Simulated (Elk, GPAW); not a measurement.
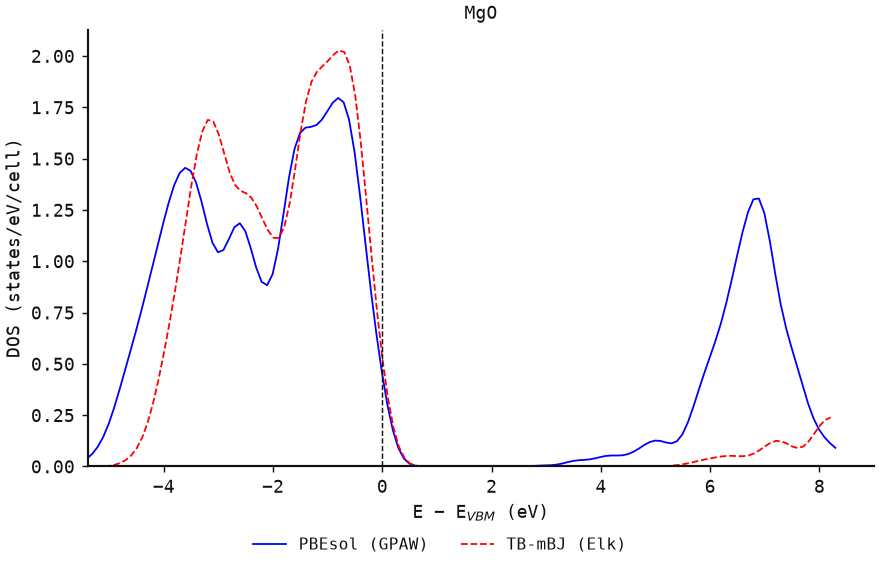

Total densities of states of MgO, space group P-6m2, 2 atoms in the cell (a = 2.938 Å, c = 2.680 Å (hexagonal axes)), by two methods on the same cell. The DOS curves are built from the levels of the k mesh with Gaussians 0.55 eV wide, which also blur the band edges; ripples of that width can come from the mesh. Each is counted from its own valence-band top.

### What changes from one method to the other?

PBEsol (GPAW) gives a gap of 2.94 eV and TB-mBJ (Elk) gives a gap of 5.41 eV.

Settings. PBEsol (GPAW): PBEsol with D3(BJ) dispersion, PAW data sets generated in the run's folder for this functional, no spin polarisation, no spin-orbit coupling, 10×10×10 k mesh, 800 eV cutoff, Fermi-Dirac smearing of 0.05 eV (GPAW 26.7.0). TB-mBJ (Elk): all-electron APW+lo, no spin polarisation, no spin-orbit coupling, 10×10×10 k mesh, Fermi-Dirac smearing of 0.05 eV (Elk 11.2.3 (patched build)).

Gaps are the smallest over all k points computed. The two runs differ in program as well. The usual form of MgO is rocksalt. LDA, GGA and most meta-GGA functionals understate gaps. TB-mBJ (Elk): this is a model potential without an energy functional, so only levels have meaning. The cell is at −7 GPa in PBEsol.

Wall-clock times with 2 atoms in the input: PBEsol+D3(BJ) band structure in GPAW, 40 s on one thread, on Arm Neoverse V1. Time covers all that its run computed. The hosts were shared, so the times are rough.
